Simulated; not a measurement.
**Si$_{7}$Ge: densities and their changes**

Space group P-43m. The cell comes from a database of computed structures, not from a measurement.

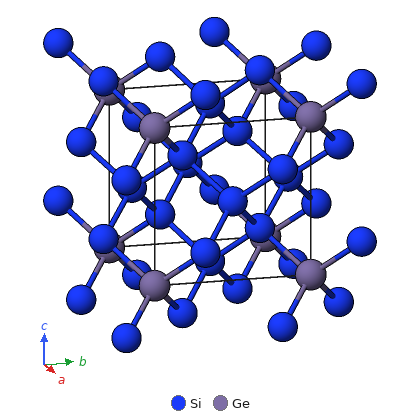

The conventional cell.

The calculation's input:

```
crystal:
  lattice:
    - [5.46539507, 0.0, 0.0]
    - [0.0, 5.46539507, 0.0]
    - [0.0, 0.0, 5.46539507]
  atoms:
    - { symbol: Si, position: [0.25261521, 0.25261521, 0.25261521] }
    - { symbol: Si, position: [0.0, 0.5, 0.5] }
    - { symbol: Si, position: [0.5, 0.5, 0.0] }
    - { symbol: Si, position: [0.5, 0.0, 0.5] }
    - { symbol: Si, position: [0.74738479, 0.25261521, 0.74738479] }
    - { symbol: Si, position: [0.74738479, 0.74738479, 0.25261521] }
    - { symbol: Si, position: [0.25261521, 0.74738479, 0.74738479] }
    - { symbol: Ge, position: [0.0, 0.0, 0.0] }
basis:
  ecutwfc: 500
  fft_grid_basis: typed
kpoints:
  mp_grid: { grid: [6, 6, 6] }
hamiltonian:
  xc: pbe
scf:
  occupations: { method: gaussian, width: 0.05 }
output:
  forces: true
  stress: true
  eigenvalues: true
  bader: true
  write_density: true
  volumetric_format: npy
  elf: true
```

Launched as:

```sh
dft run input.yaml --threads 2 --pin off --max-ram 4096MiB --backend cpu --events-out ev --progress --plain --runs-dir out
```

The picture shows the conventional cell (a = 5.47 Å, b = 5.47 Å, c = 5.47 Å, α = 90.00°, β = 90.00°, γ = 90.00°).

Method: DFT PBE, scalar-relativistic, plane waves, PAW.

Core electrons are frozen (PAW), so the maps are meaningful between the atoms, not at the nuclei.

## 1. Bonding charge

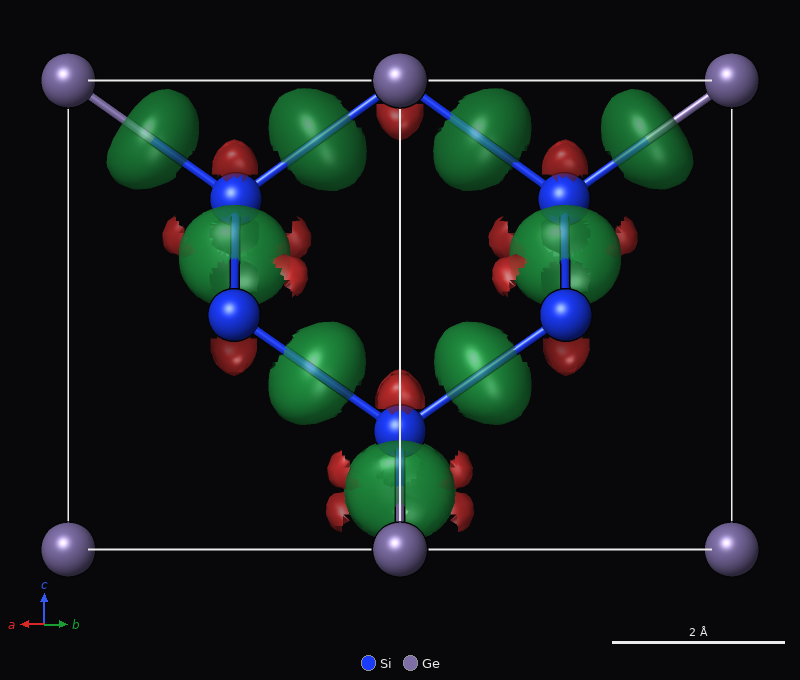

Density of the crystal less the sum of free-atom densities: green surfaces at +0.06 and red ones at −0.06 e/Å³, in the conventional cell seen along [110] (the regions close to the nuclei are left out). Cores are masked to 0.8 Å (Si) and 0.8 Å (Ge).

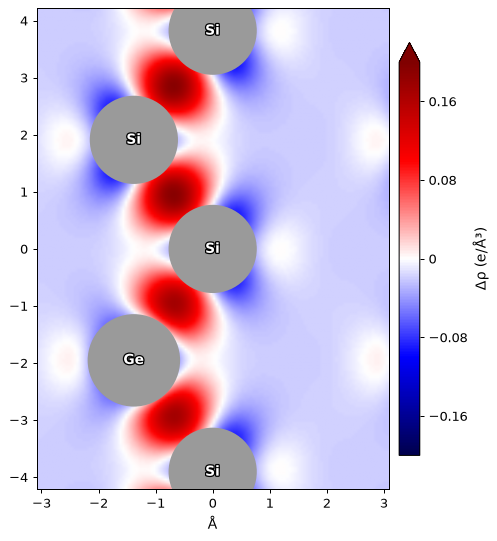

Also shown: a map on the (101̄) plane of the conventional cell, with grey discs over the atomic cores.

> What does the deformation density say about the bonding?

Si–Si (2.36 Å): Δρ is +0.19 e/Å³ at the midpoint, where it peaks: a build-up of bond charge.
- Ge–Si (2.39 Å): Δρ is +0.17 e/Å³ at the midpoint, where it peaks: a build-up of bond charge.
- Over the whole cell, outside the masked cores, the largest gain, 0.19 e/Å³, lies 1.1 Å from a silicon nucleus, and the largest loss lies at the edge of the masked core of Si.
- The rearranged charge, half the integral of |Δρ|, is about 0.28 e an atom.
- Bader charges: Si +0.04 and Ge −0.31 e.

## 2. Moving an atom

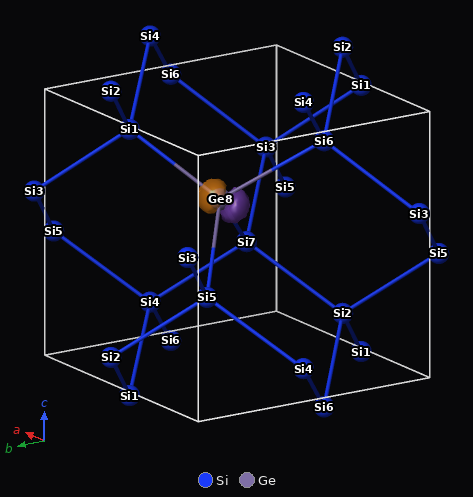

Si$_{7}$Ge: one atom of the 8-atom cell (and its periodic copies) was moved a little. Density after less density before, orange at +5 and purple at −5 e/Å³, seen at an oblique angle; cell a = 5.47 Å, b = 5.47 Å, c = 5.47 Å, α = 90.00°, β = 90.00°, γ = 90.00°. The lobes lie largely inside the PAW sphere, where the density is a smoothed one.

> Find the displaced atom and its direction.

Ge8 moved towards the orange lobe, up and to the left in the picture. In the run the shift was 0.15 Å along [1 2 1] in the axes of the cell drawn.

> What restoring force does the calculation give for this move?

The force on it changes by 2.25 eV/Å along the move, against it: a stiffness of about 15 eV/Å² for this sublattice shift.

## 3. Change of volume

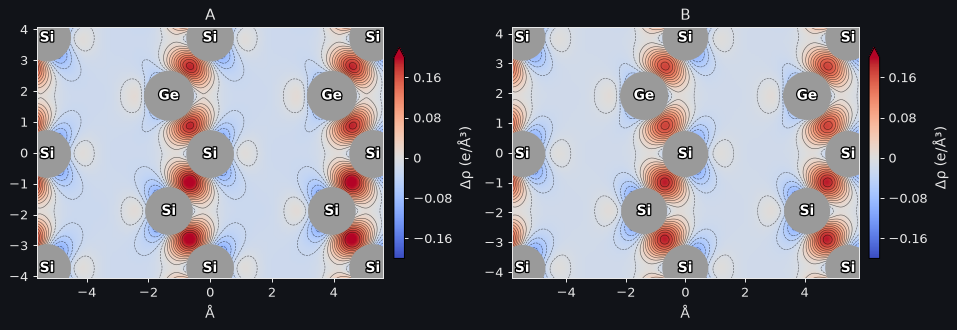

Si$_{7}$Ge: deformation density on the (011̄) plane of the conventional cell at two volumes, with the same fractional coordinates and one colour scale. Grey discs cover the cores. Panel A has 90 % of the volume of panel B.

> What changes between the database cell and the scaled one?

From B to A, Si–Si goes from 2.36 to 2.28 Å, and Δρ at its midpoint from +0.19 to +0.21 e/Å³.
From B to A, Ge–Si goes from 2.39 to 2.31 Å, and Δρ at its midpoint from +0.17 to +0.19 e/Å³.
The pressure is 2 GPa in B and 14 GPa in A.
Bader charges in B: Si +0.04 and Ge −0.31 e; in A: Si +0.08 and Ge −0.57 e.
The rearranged charge is 0.28 e an atom in B and 0.29 e in A.

## 4. Putting it together

The two pressures give a mean stiffness −ΔP/Δln V of about 115 GPa over this range, with the atoms held at their fractional positions.

Time and hardware: 3 timed runs behind this (inputs of 8 atoms) needed 98 s to 2.6 min of wall time each, on 2 threads of Intel Xeon Platinum 8259CL (Skylake/Cascade Lake). The hosts were shared, and the program was a development build.
